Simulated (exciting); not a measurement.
System: Ti, space group P6/mmm, 3 atoms in the cell, volume scaled by a factor 0.88.

Space group P6/mmm (No. 191). a = 4.377 Å, b = 4.377 Å, c = 2.708 Å, α = 90.00°, β = 90.00°, γ = 120.00°
```tsv
atom	site	symmetry	x	y	z
Ti	2d	-6m2	0.6667	0.3333	0.5000
Ti	1a	6/mmm	0.0000	0.0000	0.0000
```

Method: mPWPW91, all-electron LAPW+lo, shipped species files, valence relativity iora*, no spin polarisation, no spin-orbit coupling, 7×7×9 k mesh, Gaussian smearing of 0.14 eV (exciting sodium).

What does the calculation give for the electronic structure? The path is Γ–M–K–Γ–A–L–H–A|L–M|K–H.

A metal: bands cross the Fermi level along this path. The density of states is about 2.8 per eV and cell at the Fermi level (mean within 0.1 eV) and changes fast nearby: within 0.3 eV it runs from 1.6 to 5.1 per eV and cell. The tallest peak in the window is at 1.3 eV; by projected weight it is Ti d almost alone (inside the spheres).

This isn't the form of Ti at room conditions, which is hcp. Bands are joined in order of energy, so crossings between the computed points show as kinks or gaps.

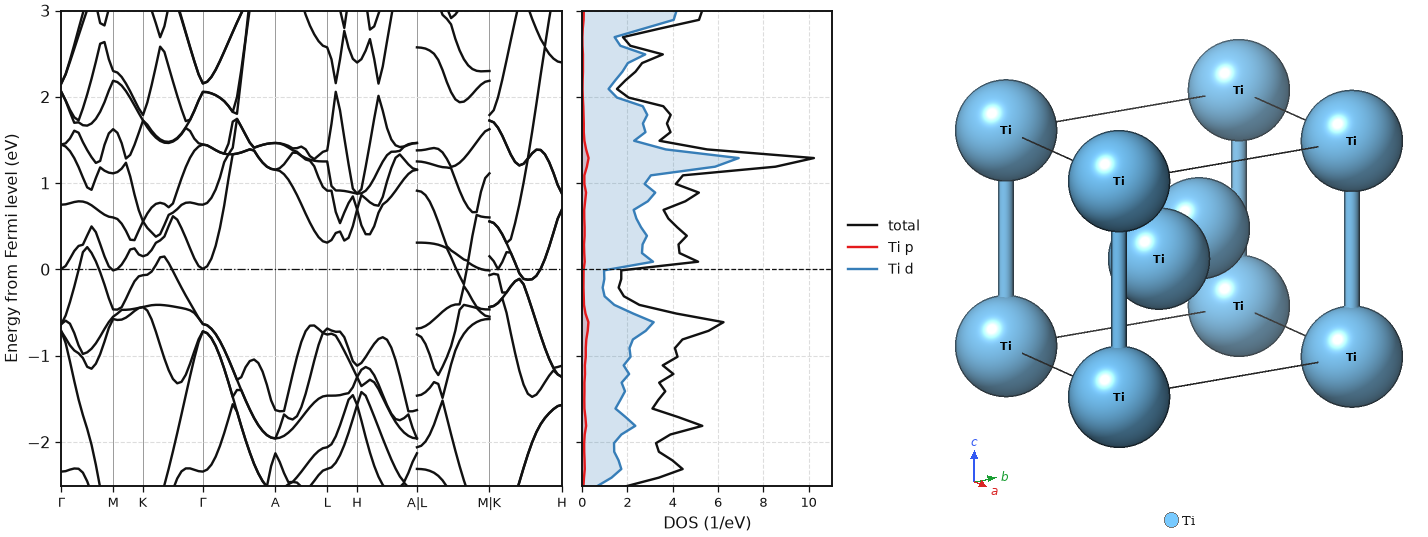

Band structure and density of states, beside the structure. Energies are counted from the Fermi level. The partial curves are projected inside the muffin-tin spheres; the rest of the total lies in parts that aren't drawn and between the spheres.

Cost: the mPWPW91 band structure behind this (3 atoms in its input) needed 5.2 min of wall time on one thread of Arm Neoverse V1. The host was shared with other jobs, which can slow a run.
